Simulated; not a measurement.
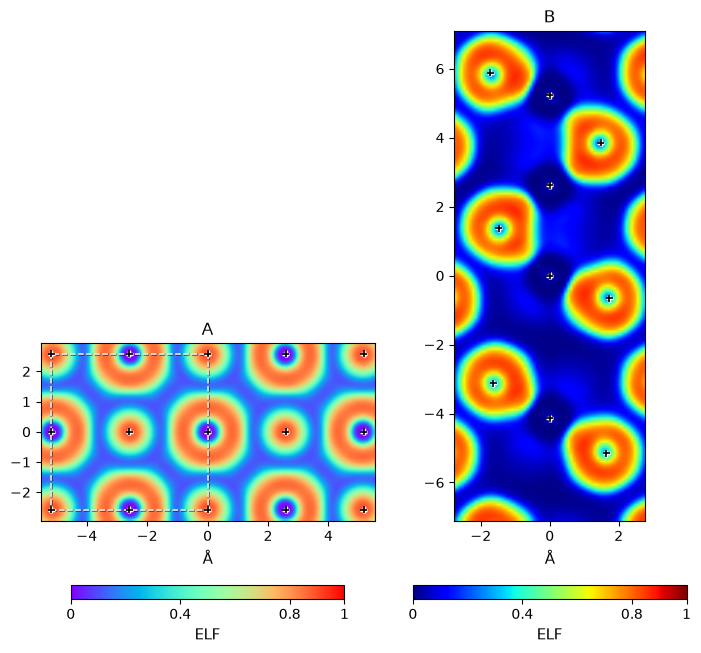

The electron localisation function of 2 systems, each on a plane through atoms (crosses mark nuclei in the plane).

Computed with an electronic-structure code, Kohn-Sham DFT of a periodic cell, PBE, built-in PAW.

System 1: MnS, the (100) plane of the conventional cell. Space group Fm-3m; spin-polarised.

```xyz
8
Lattice="5.1740 0.0000 0.0000 0.0000 5.1740 0.0000 0.0000 0.0000 5.1740" Properties=species:S:1:pos:R:3 pbc="T T T"
Mn    0.0000    0.0000    0.0000
Mn    2.5870    2.5870    0.0000
Mn    2.5870    0.0000    2.5870
Mn    0.0000    2.5870    2.5870
S     2.5870    0.0000    0.0000
S     0.0000    2.5870    0.0000
S     0.0000    0.0000    2.5870
S     2.5870    2.5870    2.5870
```

System 2: Al$_{2}$O$_{3}$, the (100) plane of the conventional cell. Space group R-3; a structure from a database of computed crystals, not necessarily the ambient phase; computed pressure about 2 GPa in this cell.

```
Al O
1.0
    -2.41767    4.18752    0.00000
     4.83534    0.00000    0.00000
     0.00000    0.00000  -13.50650
Al O
12 18
Direct
  0.33333 0.66667 0.97326
  0.66667 0.33333 0.63993
  0.00000 0.00000 0.30659
  0.00000 0.00000 0.69341
  0.33333 0.66667 0.36007
  0.66667 0.33333 0.02674
  0.66667 0.33333 0.83333
  0.00000 0.00000 0.50000
  0.33333 0.66667 0.16667
  0.33333 0.66667 0.66667
  0.66667 0.33333 0.33333
  0.00000 0.00000 0.00000
  0.35392 0.03272 0.92495
  0.68725 0.69939 0.59162
  0.02058 0.36606 0.25829
  0.65452 0.02058 0.74171
  0.98786 0.68725 0.40838
  0.32119 0.35392 0.07505
  0.36606 0.34548 0.74171
  0.69939 0.01214 0.40838
  0.03272 0.67881 0.07505
  0.96728 0.32119 0.92495
  0.30061 0.98786 0.59162
  0.63394 0.65452 0.25829
  0.67881 0.64608 0.92495
  0.01214 0.31275 0.59162
  0.34548 0.97942 0.25829
  0.97942 0.63394 0.74171
  0.31275 0.30061 0.40838
  0.64608 0.96728 0.07505
```

Question: Match each panel to its system.

Answer: Panel A is system 1, MnS: the plane holds Mn and S. Mn–S (2.59 Å): the ELF peaks at about 0.85 in the valence shell of S, 0.8 Å from its nucleus, and is about 0.40 at the midpoint. Panel B is system 2, Al$_{2}$O$_{3}$: the plane holds Al and O. Al–O (1.84 Å): the ELF peaks at about 0.85 in the valence shell of O, 0.7 Å from its nucleus, and is about 0.80 at the midpoint.

Wall time of the runs: PBE single point (2 atoms), 2.2 s on 2 threads; PBE cell relaxation (10 atoms), 10 s on 4 threads. They ran on Arm Neoverse V2. Launch command of the longer: `dft run input.yaml --threads 4 --pin off --max-ram 11264MiB --backend cpu --events-out ev --progress --plain --runs-dir out`. This isn't a like-for-like benchmark. The hosts were shared, so the times are rough. The program was a development build.
